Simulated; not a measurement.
System: Ge, space group Fd-3m (No. 227).

The given structure:
```xyz
6
Lattice="2.8375 -2.8375 0.0000 2.8375 0.0000 -2.8375 5.6750 5.6750 5.6750" Properties=species:S:1:pos:R:3 pbc="T T T"
Ge    6.8571    1.1821    1.1821
Ge    4.0196   -1.6554    1.1821
Ge    6.8571    4.0196    4.0196
Ge    8.2759    2.6009    2.6009
Ge    5.4384   -0.2366    2.6009
Ge    2.6009   -0.2366   -0.2366
```

Computed with an electronic-structure code: rigid slide of a crystal across a plane by tilting cell vector c, one fault a cell, unrelaxed, by plane-wave density functional theory with PAW datasets, free energies less that of the undisturbed cell; scalar-relativistic. Level: r2SCAN, no spin polarisation.

- wave cutoff: 500 eV
- k mesh: 10×10×4
- occupations: Gaussian
- smearing width: 0.03 eV
- k shift: (0, 0, 0) (mesh steps)
- start: relaxed
- height of the cut: 0 (fraction of cell vector c)
- slip vector: (1, 0) (multiples of cell vectors a and b)

The points at slip 0.6 and 0.8 follow from computed ones by symmetry.

Predict the fault energy and shear traction against slip. The slip takes the values 0.0, 0.1, 0.2, 0.4, 0.6, 0.8.

The highest fault energy among the points, a lower bound to the barrier to rigid slip along this vector, is 1260 mJ/m² at slip 0.4; no local minimum, hence no metastable fault, shows among the points. The shear traction goes from 0.00 GPa at slip 0.0 to −9.24 GPa at 0.8, not monotonically, with a high of 9.43 GPa at 0.4 and a low of −9.43 GPa at 0.6.

```json
{"slip (fraction of the slip vector)": "0.0", "fault energy (mJ/m²)": "0.0", "shear traction (GPa)": "0.00"}
{"slip (fraction of the slip vector)": "0.1", "fault energy (mJ/m²)": "90.1", "shear traction (GPa)": "4.53"}
{"slip (fraction of the slip vector)": "0.2", "fault energy (mJ/m²)": "369.4", "shear traction (GPa)": "9.24"}
{"slip (fraction of the slip vector)": "0.4", "fault energy (mJ/m²)": "1264.6", "shear traction (GPa)": "9.43"}
{"slip (fraction of the slip vector)": "0.6", "fault energy (mJ/m²)": "1264.6", "shear traction (GPa)": "-9.43"}
{"slip (fraction of the slip vector)": "0.8", "fault energy (mJ/m²)": "369.4", "shear traction (GPa)": "-9.24"}
```

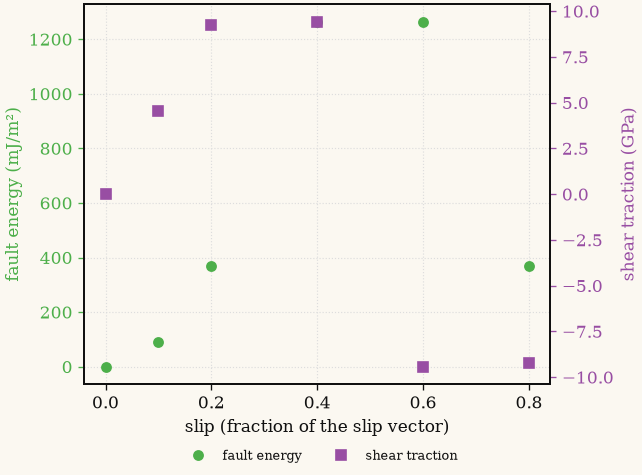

Note: gap closes along the scan on a mesh chosen for the insulator; narrow smearing for a metal.

Cost: 4 of the runs behind this (r2SCAN single point; inputs of 6 atoms) needed 26 s to 2.1 min of wall time each, on 2 threads of Arm Neoverse V1. Launch command: `dft run input.yaml --threads 2 --pin off --max-ram 5120MiB --backend cpu --events-out ev --progress --plain --runs-dir out`. The hosts were shared, so the times are rough. The program was a development build.
